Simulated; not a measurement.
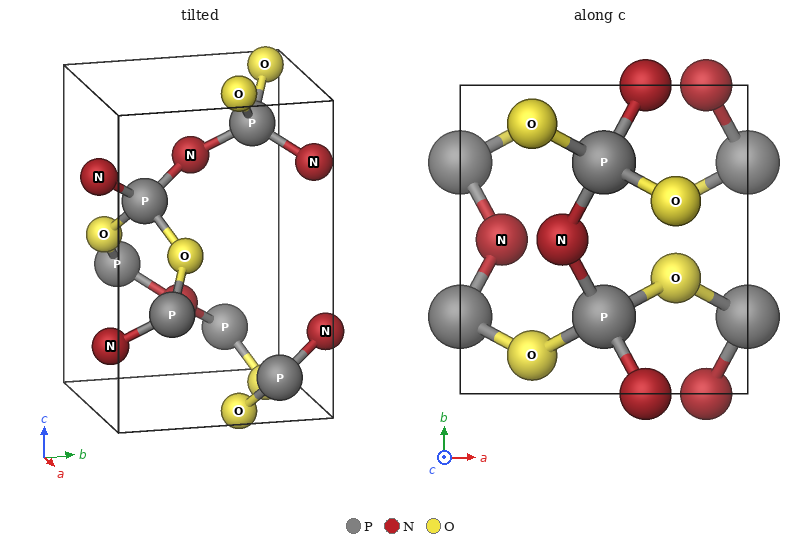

Crystal structure, ball-and-stick style, seen slightly off an axis and along the c axis. Thin lines show the conventional unit cell, with boundary atoms drawn in all their periodic places.

Size of the cell: a = 4.446 Å, b = 4.772 Å, c = 7.024 Å, α = 90.00°, β = 90.00°, γ = 90.00°.

A stick is drawn for N–P up to 2.06 Å, O–P up to 2.01 Å (cut-off distances).

Which compound is drawn?

PNO. The cell holds 4 P, 4 N, 4 O, counting shared atoms by their share.

To which lattice type does it belong?

Body-centred orthorhombic.

What are the neighbours of P?

Two N and two O in a distorted tetrahedral arrangement (about 1.6 Å to N, 1.6 Å to O).

In how many dimensions do the bonds extend?

The bonds build a three-dimensional framework.

It derives from a structure listed in the Materials Project. Earlier steps of the study may have refined or changed the cell and positions. It went into a calculation with the program.

The PBEsol single point behind this (6 atoms in its input) took 4.1 s of wall time on 4 threads of Arm Neoverse N1, with a peak memory of 0.42 GiB. The host was shared with other jobs. The program was a development build.
